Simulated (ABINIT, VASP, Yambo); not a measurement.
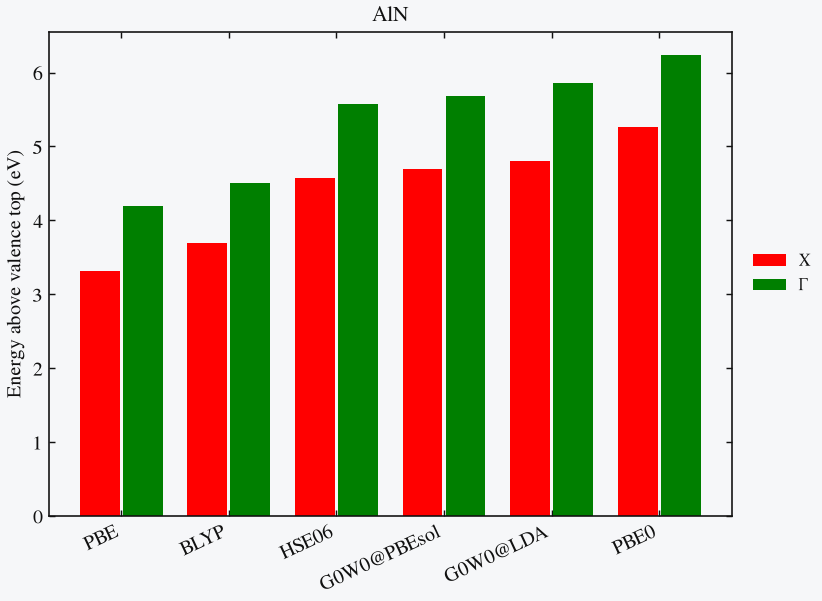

Lowest conduction level at each named k point, counted from the valence-band top at Γ, by several methods on one cell of zincblende AlN, space group F-43m (No. 216), 2 atoms in the primitive cell; cubic a = 4.368 Å. All runs are without spin-orbit coupling and carry no moments. The cell is at 4 GPa in PBE.

How do the methods rank at X?

Answer. From low to high: PBE 3.32, BLYP 3.70, HSE06 4.58, G0W0@PBEsol 4.69, G0W0@LDA 4.80, PBE0 5.26 eV. Too close to rank are HSE06 against G0W0@PBEsol (different programs, potentials, meshes and cutoffs) and G0W0@PBEsol against G0W0@LDA (different programs, potentials, cutoffs and GW settings).

Do the methods agree on which of these conduction levels is lowest?

Answer. Yes: all put it at X.

| method | program | X (eV) | Γ (eV) |
| --- | --- | --- | --- |
| PBE | ABINIT | 3.32 | 4.19 |
| BLYP | ABINIT | 3.70 | 4.51 |
| HSE06 | VASP | 4.58 | 5.57 |
| G0W0@PBEsol | Yambo | 4.69 | 5.69 |
| G0W0@LDA | VASP | 4.80 | 5.86 |
| PBE0 | ABINIT | 5.26 | 6.24 |

Settings. PBE: PseudoDojo NC SR PBE v0.5 stringent, 10×10×10 k mesh, 1143 eV cutoff, Fermi-Dirac smearing of 0.05 eV (ABINIT). BLYP: PseudoDojo NC SR PBE v0.4.1 standard, 10×10×10 k mesh, 1143 eV cutoff, Fermi-Dirac smearing of 0.05 eV (ABINIT). HSE06: VASP PAW PBE potentials, release 64 (Al, N), 8×8×8 k mesh, 520 eV cutoff, Gaussian smearing of 0.02 eV (VASP 6.6.1). G0W0@PBEsol: PBEsol, PseudoDojo 0.4.1 SR PBEsol standard, 6×6×6 k mesh, 1143 eV cutoff, fixed occupations (Yambo 5.3.0), G0W0 with frequency dependence of W plasmon pole, bands in the response 154, bands in the self-energy 154, cutoff of the response matrix 12 Ry and cutoff of exchange and Vxc 84 Ry. G0W0@LDA: LDA, VASP PAW LDA potentials, release 64 (Al_GW, N_GW), 6×6×6 k mesh, 500 eV cutoff, Gaussian smearing of 0.01 eV (VASP), G0W0 with GW iterations 1, cutoff of the response function 200 eV, frequency points 50 and empty bands 133. PBE0: PseudoDojo NC SR PBE v0.4.1 standard, 8×8×8 k mesh, 952 eV cutoff, fixed occupations (ABINIT 10.8.3 (patched build)).

These are six of the 43 methods that were run on this cell. Runs that lie over 0.07 eV from the median of the programs for their method weren't drawn. The runs come from different programs and meshes, which adds differences of its own. The usual form of AlN is wurtzite. LDA, GGA and most meta-GGA functionals understate gaps. BLYP and PBE0: the potentials were made for another functional. HSE06: the PAW data sets were made with another functional. G0W0@PBEsol: the k mesh is thin for GW. G0W0@LDA: bands, screening cutoff and mesh are small and nothing is extrapolated, so the quasiparticle values aren't converged. PBE0: the k mesh is thin for exact exchange. The GW runs differ in bands or cutoffs. The GW values are at finite bands, cutoffs and mesh, short of the basis limit.

Time and hardware (inputs of 2 atoms): BLYP band structure in ABINIT, 48 s on one thread; PBE band structure in ABINIT, 72 s on one thread; PBE0 single point in ABINIT, 28 min on 8 MPI ranks. Each time covers all that its run computed. The hosts were shared, so the times are rough.
